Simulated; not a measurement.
**Energy of In along a strain of the cell**

System: In (I4/mmm, 1 atom in the cell).
Method: DFT LDA, scalar-relativistic, plane waves, PAW, no spin polarisation.

The 9 runs differ only in the geometry, by a strain of the cell at fixed fractional positions. Against run 5, the strain is εyy = η. The structure derives from a Materials Project entry.

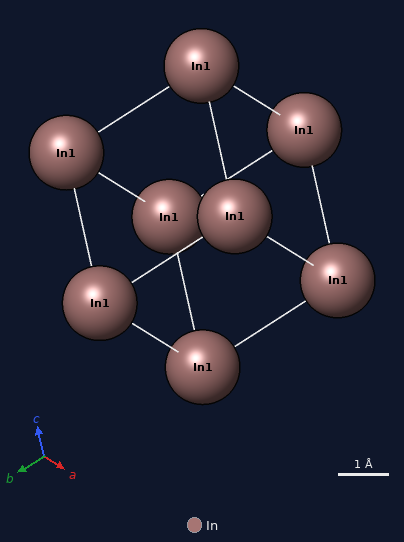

Figure 1. The structure of run 5 (spheres-only view of the cell of the calculation, seen at an oblique angle; atoms are numbered from 1 in the order of the input).

## Input of run 5
```yaml
crystal:
  lattice:
    - [-1.88252524, 1.9013504924, 1.88252524]
    - [1.88252524, -1.9013504924, 1.88252524]
    - [1.88252524, 1.9013504924, -1.88252524]
  atoms:
    - { symbol: In, position: [0.0, 0.0, 0.0] }
basis:
  ecutwfc: 420
kpoints:
  mp_grid: { grid: [18, 18, 18] }
hamiltonian:
  xc: lda
scf:
  occupations: { method: gaussian, width: 0.15 }
output:
  forces: true
  stress: true
  eigenvalues: true
```

Run 7 differs from it as follows:
```diff
-    - [-1.88252524, 1.9013504924, 1.88252524]
-    - [1.88252524, -1.9013504924, 1.88252524]
-    - [1.88252524, 1.9013504924, -1.88252524]
+    - [-1.88252524, 1.9390009972, 1.88252524]
+    - [1.88252524, -1.9390009972, 1.88252524]
+    - [1.88252524, 1.9390009972, -1.88252524]
```

## Results, with one run withheld

| run | strain parameter η (%) | free energy per atom, from the lowest run given (meV) | pressure (GPa) |
| --- | --- | --- | --- |
| 1 | −4.9505 | 0.00 | −1.41 |
| 2 | −3.9604 | 2.52 | −1.82 |
| 3 | −2.9703 | 5.71 | −2.20 |
| 4 | −1.9802 | 9.62 | −2.56 |
| 5 | 0.0000 | 19.24 | −3.21 |
| 6 | 0.9901 | 24.82 | −3.52 |
| 7 | 1.9802 | ? | ? |
| 8 | 2.4752 | 34.19 | −3.94 |
| 9 | 2.9703 | 37.58 | −4.08 |

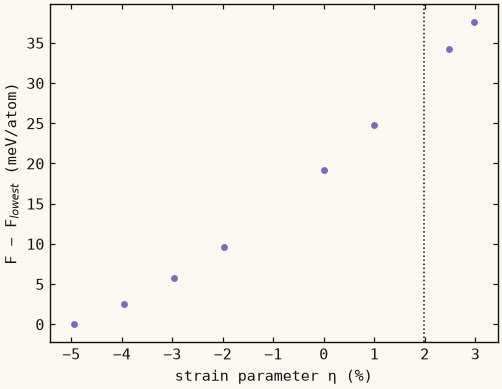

Figure 2. Free energy per atom of the runs given; the dotted line marks run 7.

What should run 7 give?

A cubic polynomial in the coordinate, fitted to the 8 runs given, misses them by at most 0.03 meV per atom. With x = η + 0.9282, it reads F = 14.423 + 4.8889 x + 0.29572 x² − 0.0070012 x³ (meV per atom). At run 7 it gives 30.97 meV per atom, and the run itself gives 30.94. The fit has no minimum inside this range.

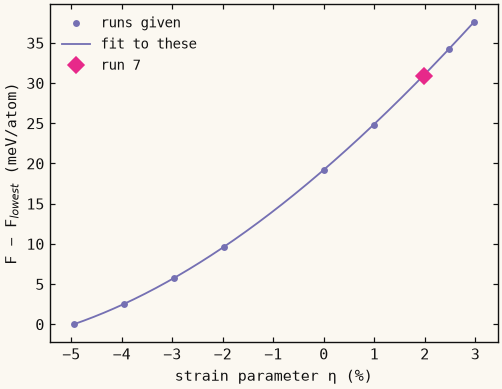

Figure 3. The fit and the withheld run.

## Output, shortened to warnings, some set-up lines, iterations and results (run 7)
```
Basis set: ecut = 420 eV, 539 PW (Γ)
Symmetry: 16 space group operations
k-points: 480 of 5832
Initial density: superposition of atomic densities (neutral atoms: chi_scale 0, normalization atom), corrected by the library's trained network
[...]
SCF iter   1: F=—  HF=-5457.120234 eV  |F-HF|=—  |Δ(HF+E_count)|=         —  Δρ=7.04e-3  dr2=7.74e-3  ethr=1.77e-3  ⟨swp⟩=5.0  Hψ=30725  notcnv=0
SCF iter   2: F=—  HF=-5457.116696 eV  |F-HF|=—  |Δ(HF+E_count)|=   3.54e-3  Δρ=3.02e-3  dr2=1.41e-3  ethr=5.96e-5  ⟨swp⟩=1.8  Hψ=10799  notcnv=0
SCF iter   3: F=—  HF=-5457.116218 eV  |F-HF|=—  |Δ(HF+E_count)|=   4.78e-4  Δρ=3.79e-4  dr2=3.57e-5  ethr=1.08e-5  ⟨swp⟩=2.0  Hψ=7477  notcnv=0  defer=1
SCF iter   4: F=—  HF=-5457.116222 eV  |F-HF|=—  |Δ(HF+E_count)|=   4.79e-6  Δρ=2.20e-4  dr2=7.54e-6  ethr=2.75e-7  ⟨swp⟩=2.0  Hψ=8150  notcnv=0  defer=1
SCF iter   5: F=—  HF=-5457.116220 eV  |F-HF|=—  |Δ(HF+E_count)|=   2.62e-6  Δρ=7.19e-5  dr2=1.18e-6  ethr=5.80e-8  ⟨swp⟩=2.0  Hψ=7984  notcnv=0  defer=1
SCF iter   6: F=—  HF=-5457.116219 eV  |F-HF|=—  |Δ(HF+E_count)|=   4.85e-7  Δρ=2.55e-5  dr2=1.56e-7  ethr=9.05e-9  ⟨swp⟩=2.5  Hψ=8305  notcnv=0  defer=1
SCF iter   7: F=-5457.116219 eV  HF=-5457.116219 eV  |F-HF|=3.45e-9  |Δ(HF+E_count)|=   7.42e-8  Δρ=3.72e-6  dr2=3.35e-9  ethr=7.69e-10  ⟨swp⟩=5.8  Hψ=23275  notcnv=0
SCF 1 converged in 7 iterations: F = -5457.116219 eV  dr2 = 3.35e-9
SCF converged after 7 iterations
Free energy (F): -5457.116219 eV
Harris-Foulkes:  -5457.116219 eV  (|F-HF|=3.45e-9)
Internal energy: -5457.111439 eV  (E = F + TS)
E sigma→0 (E₀):  -5457.113829 eV
Entropy (-TS):   -0.004780 eV (-4.780 meV/atom)
Fermi energy:    9.187287 eV
--- Per-component energies (eV) ---
  E_band       = -35.389018
  E_kinetic    = 241.406683
  E_local      = -1108.061257  (includes V_loc(G=0)·N_el)
  E_nonlocal   = 369.116715
  E_hartree    = 431.013605
  E_xc         = -213.879116
  E_vxc        = -101.327159  (∫ρ·V_xc dr)
  E_paw        = -4012.430476  (= ΣΔE_a)
  E_vpaw       = -298.548847  (= ΣTr[D̂ρ^β])
  E_aug_tail   = 0.000025  (compensation charges beyond the density's cutoff)
  E_ewald      = -1164.562154
  E_core_change = 0.284536  (= ΣΔE_core)
  E_smearing   = -0.004780  (= −TS)
  E_closure    = 0.000000  (closes the sum)
  Σ components = -5457.116219   (vs F -5457.116219, Δ=0.00e0)
--- Forces (eV/Å), atoms counted from 1 ---
  atom   1  In    -0.00000000     0.00000000     0.00000000
  max |Σ_I F_I| component: 1.58e-30 eV/Å
--- Stress (GPa, compression-positive) ---
       -3.792058       0.000000      -0.000000
        0.000000      -3.834621       0.000000
       -0.000000       0.000000      -3.792058
  P = ⅓ Tr σ = -3.8062 GPa (-38.062 kbar)
```

Cost: 9 timed runs behind this (LDA single point) took 12 to 13 s of wall time each (median 12 s), on one thread (processor not recorded). The program was a development build.
